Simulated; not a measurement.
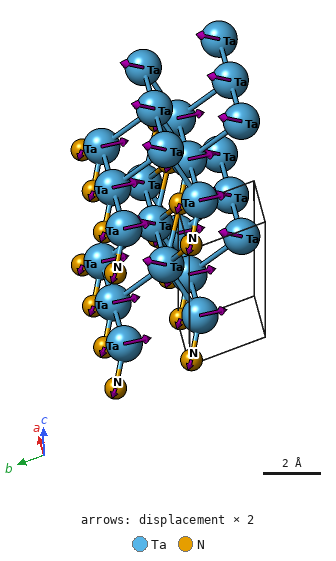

This is a relaxation of crystalline Ta₂N (set up in P1). The starting structure is drawn; purple arrows show the displacements, magnified 2 times.

A ball-and-stick model of the cell of the calculation, repeated 3 × 2 × 2 with one cell outlined, seen from a free direction.

Case: all atoms moved at random, sigma 0.25 Å for each component, cell strained at random, sigma 0.06; relaxed back.

Theory: DFT PBE, scalar-relativistic, plane waves, PAW. (plane-wave cutoff 420 eV; k-point mesh 12 × 12 × 8; occupations gaussian; smearing width 0.15 eV; no spin polarisation; atoms relaxed in a fixed cell; force threshold 0.01 eV/Å; at most 80 steps)

**What happened in the run?**

A Ta atom moves most: 0.59 Å roughly along −b. Largest moves by element: Ta 0.59 Å, N 0.21 Å. The cell stays as it was. Near-neighbour distances that change, for instance: Ta–Ta 3.162 → 4.099 Å, Ta–Ta 3.760 → 2.910 Å, Ta–Ta 2.307 → 3.130 Å, N–Ta 2.767 → 2.204 Å. New near contacts form, among them: N–Ta (2.71 → 2.20 Å), N–Ta (2.77 → 2.20 Å). Among the angles between lasting bonds that change: Ta–Ta–N 127.4° → 95.9°, Ta–Ta–N 141.9° → 158.7°, Ta–Ta–N 124.6° → 109.8°. The space group (tolerance 0.01 Å) goes from P1 (No. 1) to P-1 (No. 2). After 8 geometry steps the energy has fallen by 1455 meV per atom. Largest force component: 12 eV/Å at the start, 0.00075 eV/Å at the end.

Timing: the PBE relaxation behind this (3 atoms in its input) took 3.8 min of wall time on 2 threads of Arm Neoverse V1, with a peak memory of 0.72 GiB. The command was `dft run input.yaml --threads 2 --pin off --max-ram 5120MiB --backend cpu --events-out ev --progress --plain --runs-dir out`. The host was shared with other jobs. The program was a development build.
